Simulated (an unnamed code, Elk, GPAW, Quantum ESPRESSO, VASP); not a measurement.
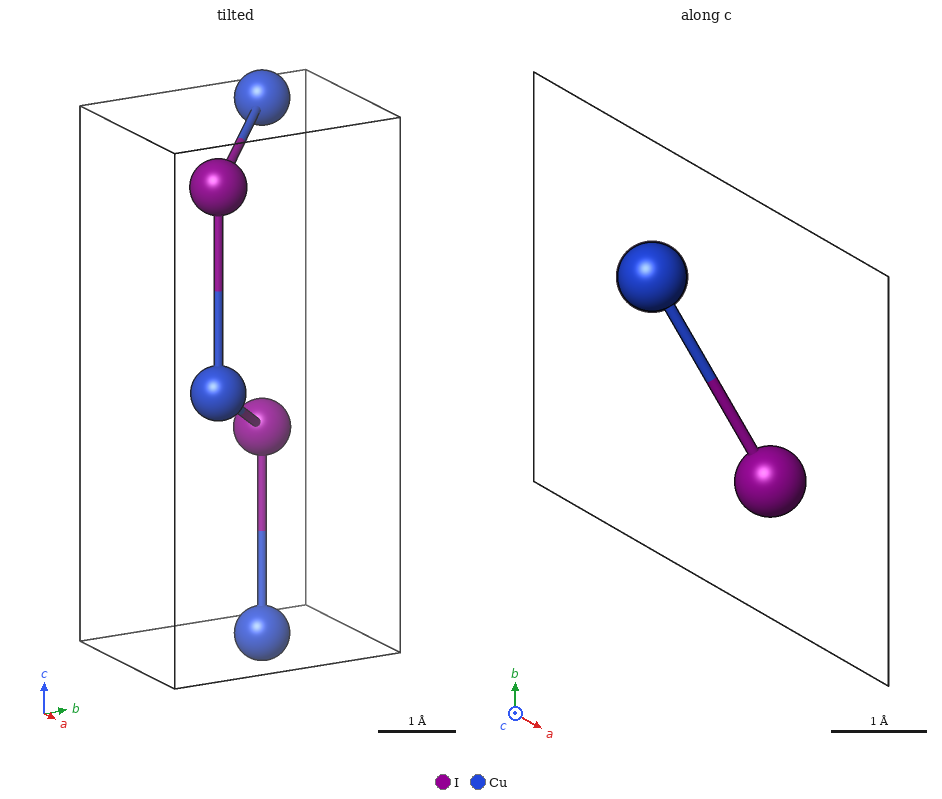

CuI, wurtzite, space group P6₃mc (No. 186), a = 4.310 Å, b = 4.310 Å, c = 7.090 Å, α = 90.00°, β = 90.00°, γ = 120.00° (28.51 Å³/atom). Drawn in the ball-and-stick manner and seen slightly off an axis and along the c axis. One conventional unit cell is outlined, and atoms on its boundary appear in each equivalent place. The cell is a structure as deposited in the Crystallography Open Database. Other forms of this composition are known.

The cell was scaled uniformly, at fixed shape and fractional positions, in five programs or potential sets. Alike in all runs: functional PBE; k mesh 7 × 7 × 4 on the run's cell of 4 atoms; occupations fermi-dirac, width 0.05 eV; no spin polarisation; no spin-orbit coupling.

Energies from VASP (PBE potentials, release 64 I, Cu):

| volume (Å³/atom) | E − E(lowest point) (meV/atom) |
| --- | --- |
| 26.804 | 9.56 |
| 27.374 | 3.16 |
| 27.945 | 0.10 |
| 28.515 | 0.00 |
| 29.085 | 2.50 |
| 29.655 | 7.29 |
| 30.226 | 14.13 |

What equilibrium volume and bulk modulus do these points give?

V0 = 28.25 Å³/atom, B0 = 38.4 GPa and B0′ = 5.2. V0 lies 0.9 % below the volume of the cell as given.

The same fit in all programs:

| program | V0 (Å³/atom) | B0 (GPa) | B0′ |
| --- | --- | --- | --- |
| VASP (PBE potentials, release 64 I, Cu) | 28.25 | 38.4 | 5.2 |
| GPAW (PAW data 1.2.1) | 28.65 | 37.9 | 5.3 |
| Quantum ESPRESSO (SSSP 1.3 efficiency) | ? | ? | ? |
| Elk (all-electron) | 28.21 | 38.5 | 5.2 |
| unnamed code (unnamed-code PAW soft_1) | 28.18 | 38.6 | 5.3 |

Estimate the row of Quantum ESPRESSO (SSSP 1.3 efficiency).

V0 = 28.38 Å³/atom, B0 = 38.9 GPa and B0′ = 5.3. The other rows span 28.18 to 28.65 Å³/atom and 37.9 to 38.6 GPa.

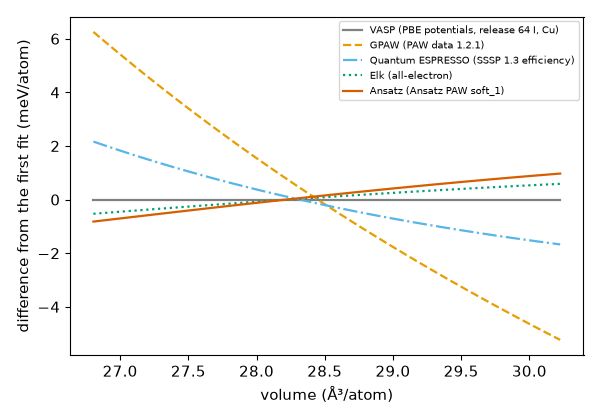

Each fitted curve, counted from its own minimum, less that of VASP (PBE potentials, release 64 I, Cu). With one functional throughout, the spread comes from potentials, basis sets and numerical settings; B0′ is uncertain by a few tenths over so narrow a range.

Caveat: the cell was scaled at fixed shape and fractional positions, which overstates the stiffness of a crystal with free parameters, most of all of layers and chains.

The runs:

- VASP: on 1 core of an Intel Xeon Platinum 8559C (Emerald Rapids), started by `mpirun -np 1 vasp_std > vasp.out`.
- GPAW: on 1 thread of an AMD EPYC 7R43 (Zen 3), started by `OMP_NUM_THREADS=1 python run.py`.
- Quantum ESPRESSO: on 1 thread of an Arm Neoverse N1, started by `OMP_NUM_THREADS=1 pw.x -in pw.in > pw.out`.
- Elk: on 4 threads of an Intel Xeon Platinum 8375C (Ice Lake), started by `OMP_NUM_THREADS=4 elk`.
- unnamed code: 46 s of wall time on 1 thread of an Intel Xeon at 2.3 GHz.

Time (that of a single run on a shared host, so it is rough) covers the whole scan over volumes. The unnamed code was a development build. The version of Quantum ESPRESSO was 7.5.
